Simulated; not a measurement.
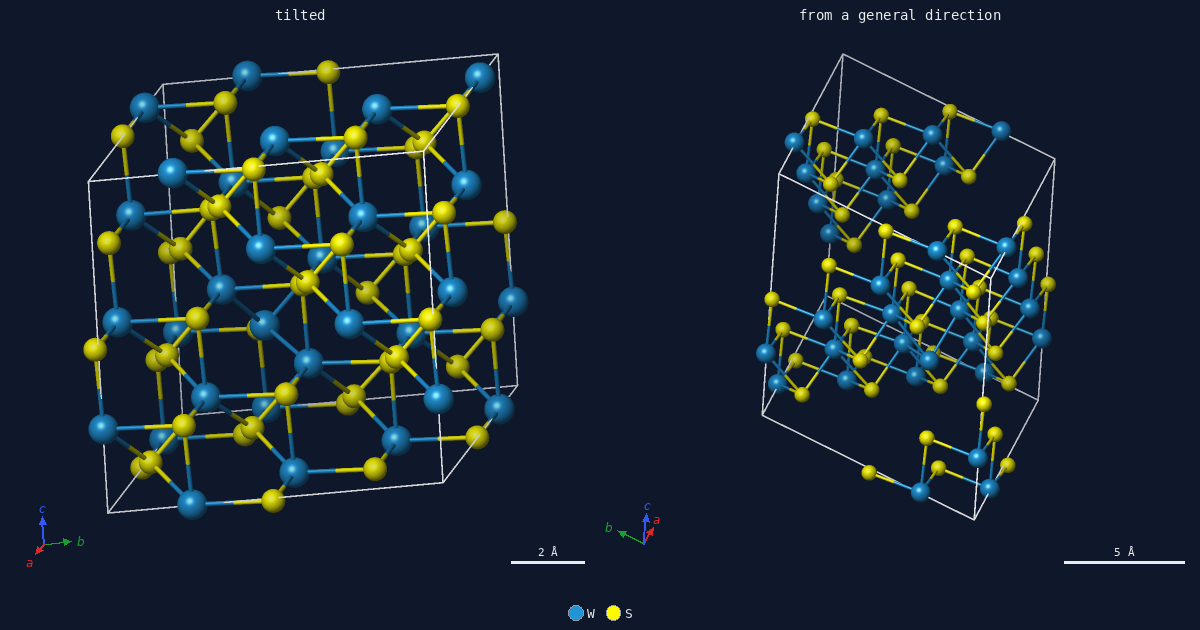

The image is a ball-and-stick drawing of a crystal, viewed slightly off an axis and from a general direction. The lines enclose the supercell; boundary atoms appear with their images. The host is WS$_{2}$, in a cell of 48 sites, and the cell carries a charge of +1.

Question: Where does the cell differ from the host, and how?

Answer: Tungsten on a sulfur site (an antisite). It is bonded to three W in a trigonal pyramidal arrangement at about 2.6 Å. Not all metal-metal contacts are counted.

Computed with an electronic-structure code, DFT PBE, scalar-relativistic, plane waves, PAW. Settings: E_cut = 420 eV, k-grid 2×2×2, Gaussian smearing of 0.01 eV, collinear spins.

Question: Does the defect carry a magnetic moment?

Answer: Yes, 1.0 μB in the cell.

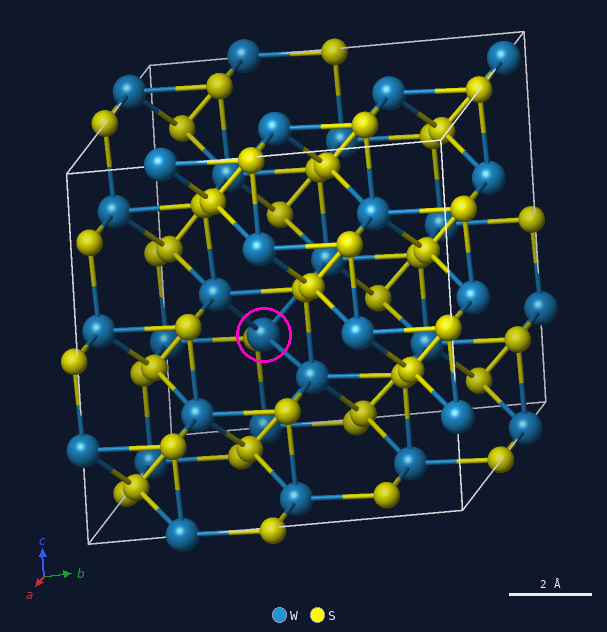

The same cell with a ring at the defect's site.

The atoms were relaxed in the host's cell with the program, DFT PBE, scalar-relativistic, plane waves, PAW.

Time and hardware: a run of the PBE relaxation behind this (48 atoms in its input) took 2.3 min (wall time) on 4 threads of Intel Xeon Platinum 8559C (Emerald Rapids), with a peak memory of 4.7 GiB. The machine was shared with other jobs. The program was a development build.
